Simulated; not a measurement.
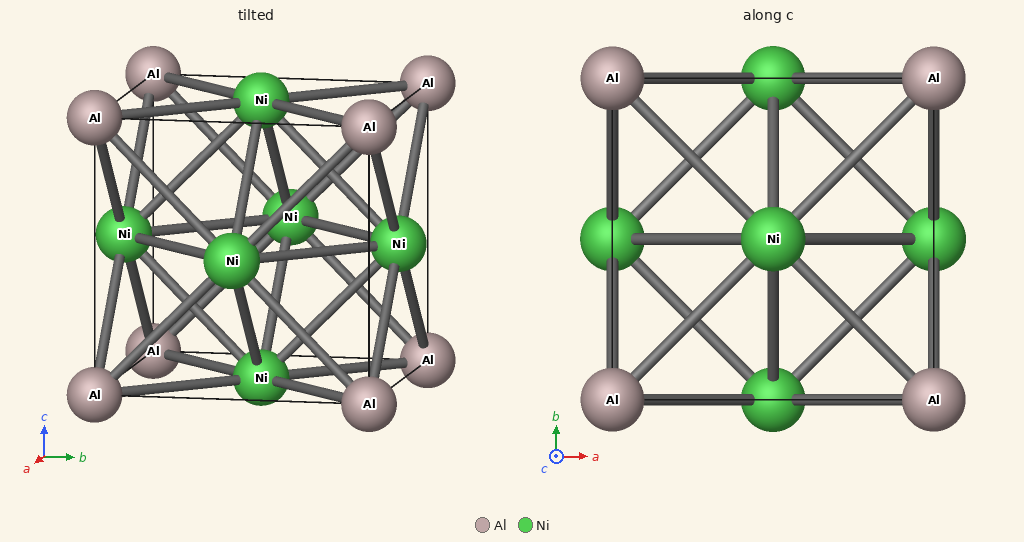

Shown here is a ball-and-stick view of the crystal, taken slightly off an axis and along the c axis. Atoms at the boundary of the conventional unit cell (the box) are drawn once for each face, edge or corner they touch. Cell: a = 3.57 Å, b = 3.57 Å, c = 3.57 Å, α = 90.00°, β = 90.00°, γ = 90.00°.

Starting structure: a structure listed in the Materials Project. Earlier steps of the study may have refined or changed the cell and positions. It went into a calculation with the program.

**Describe the arrangement of the atoms.**

The stoichiometry is AlNi3. The symmetry is that of Pm-3m (No. 221), on a primitive cubic lattice. The prototype is Cu₃Au (L1₂) type. Content of the cell: 1 Al, 3 Ni (Z = 1). Al is surrounded by twelve Ni in a cuboctahedral arrangement at about 2.5 Å. Each Ni atom is coordinated by eight Ni and four Al in a cuboctahedral arrangement (about 2.5 Å to Ni, 2.5 Å to Al). The bonds build a three-dimensional framework.

Level of theory and settings: DFT PBE, scalar-relativistic, plane waves, PAW, an energy cutoff of 420 eV, a 12×12×12 mesh of k-points, Gaussian smearing of 0.1 eV, collinear spins.

**Which atoms carry magnetic moments in this run, and how do they order?**

The state reached is ferromagnetic. Sizes: Ni 0.3 μB; net moment 0.7 μB in the run's cell of 4 atoms.

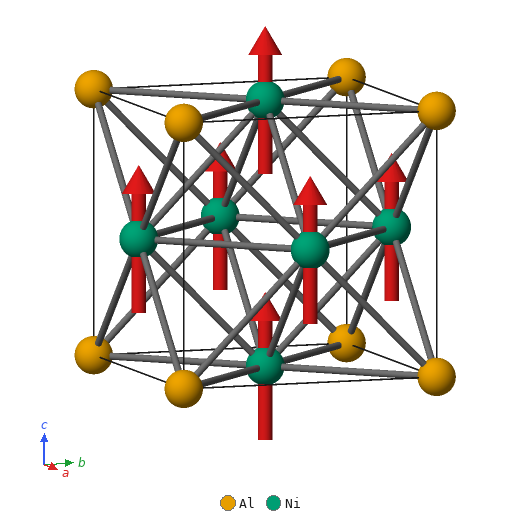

Site moments above 0.25 μB as arrows, small induced ones on non-metal atoms left out (red along the largest or up, blue against, purple across). The run's cell of 4 atoms is drawn.

**What is the band gap, if any?**

A metal: bands cross the Fermi level.

**What net charge does each kind of atom have (Bader)?**

Al +1.84 e; Ni -0.61 e.

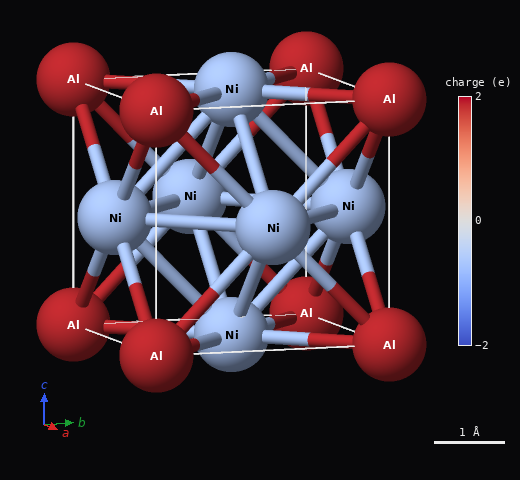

The atoms coloured by those charges. The run's cell of 4 atoms is drawn.

**Can this geometry be taken as optimised?**

Yes. All forces vanish to within 0.01 eV/Å. The pressure is 0.0 GPa, close to zero.

Time and hardware: a run of the calculation behind this (4 atoms in its input, 2 SCF iterations) took 64 s on one thread of Arm Neoverse V1. Command: `dft run input.yaml --threads 1 --pin off --max-ram 2560MiB --backend cpu --events-out ev --progress --plain --runs-dir out`. The host was shared, and the program was a development build.
